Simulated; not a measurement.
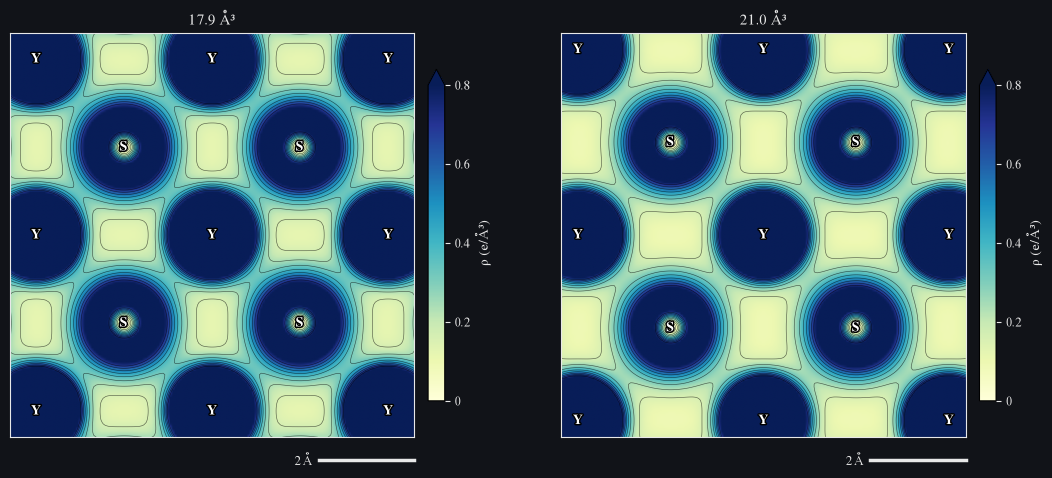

YS. The valence electron density of cells scaled evenly to different volumes (given per atom above each panel), on the (101) plane of each (indices in the axes of the cell below), at one length scale and on one colour scale.

Computed without spin polarisation.

All numbers below come from an electronic-structure code, DFT PBEsol, scalar-relativistic, plane waves, PAW.

The density is the valence pseudo-density of a PAW calculation; it isn't the true density close to the nuclei.

The largest cell:

```cif
data_structure
_symmetry_space_group_name_H-M 'P 1'
_symmetry_Int_Tables_number 1
_cell_length_a 3.8993
_cell_length_b 3.8993
_cell_length_c 3.8993
_cell_angle_alpha 60.000
_cell_angle_beta 60.000
_cell_angle_gamma 60.000
_cell_volume 41.92
loop_
_atom_site_label
_atom_site_type_symbol
_atom_site_fract_x
_atom_site_fract_y
_atom_site_fract_z
_atom_site_occupancy
Y1 Y 0.50000 0.50000 0.50000 1
S1 S 0.00000 0.00000 0.00000 1
```

| volume (Å³/atom) | Y–S contact in the plane (Å) | ρ at its midpoint (e/Å³) | pressure (GPa) | 
| --- | --- | --- | --- |
| 17.91 | 2.616 | 0.334 | 17.4 | 
| 19.13 | 2.674 | ? | ? | 
| 20.96 | 2.757 | 0.260 | −2.9 | 

**Estimate the missing row, and compare with the calculation.**

Over the known rows ln ρ falls by 1.78 per Å of Y–S distance (the line through the two), which gives 0.301 e/Å³ at 2.674 Å; the calculation gives 0.301 e/Å³. For the pressure, a straight line in volume between the neighbouring rows gives 9.3 GPa; the calculation gives 7.3, lower because pressure rises ever faster on compression.

Timing: 3 timed runs behind this (PBEsol single point; inputs of 2 atoms) took 3.1 to 5.6 s of wall time each, on one thread of AMD EPYC 7R32 (Zen 2). Launch command: `dft run input.yaml --threads 1 --pin off --max-ram 2560MiB --backend cpu --events-out ev --progress --plain --runs-dir out`. The hosts were shared, so the times are rough. The program was a development build.
